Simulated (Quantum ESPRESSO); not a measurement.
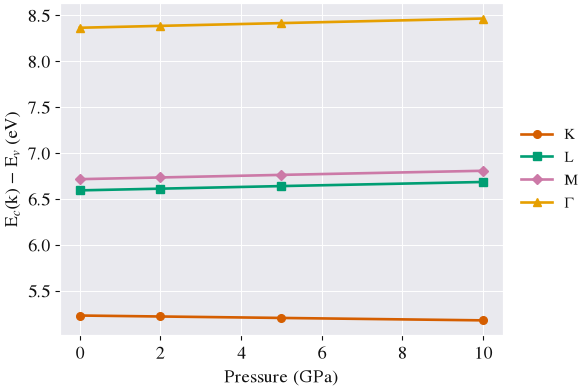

Lowest conduction level at each named k point, counted from the valence-band top at Γ.

System: wurtzite BN, space group P6_3mc (No. 186), 4 atoms in the cell. Cell and atoms are relaxed at each pressure; at 0 GPa, a = 2.552 Å, c = 4.221 Å (hexagonal axes). Computed with Quantum ESPRESSO: PBE, SSSP 1.3 efficiency PBE, no spin polarisation, no spin-orbit coupling, 12×12×6 k mesh, 939 eV cutoff, Fermi-Dirac smearing of 0.05 eV.

How does each level move from 0 GPa to 10 GPa?

Answer. K falls by 0.05 eV, L rises by 0.09 eV, M rises by 0.09 eV and Γ rises by 0.10 eV.

What are the pressure coefficients?

Answer. Straight lines through the points have slopes of −5 at K, +9 at L, +9 at M and +10 at Γ (meV per GPa).

Which of these conduction levels is lowest, and does that change?

Answer. The lowest is the one at K, over the whole range, so among these points the gap stays indirect.

The values:
| pressure | K (eV) | L (eV) | M (eV) | Γ (eV) | volume (Å³/atom) |
| --- | --- | --- | --- | --- | --- |
| 0 GPa | 5.23 | 6.59 | 6.71 | 8.36 | 5.95 |
| 2 GPa | 5.22 | 6.61 | 6.73 | 8.38 | 5.92 |
| 5 GPa | 5.20 | 6.64 | 6.76 | 8.41 | 5.87 |
| 10 GPa | 5.18 | 6.68 | 6.80 | 8.46 | 5.80 |

LDA, GGA and most meta-GGA functionals understate gaps. The usual form of BN is layered hexagonal.

Timing: 4 timed runs behind this (PBE cell relaxation; inputs of 4 atoms) took 99 s to 1.7 min of wall time each, on one thread of Arm Neoverse V1. Launch command: `OMP_NUM_THREADS=1 pw.x -in pw.in > pw.out`. The hosts were shared with other jobs. The version of Quantum ESPRESSO was 7.5.
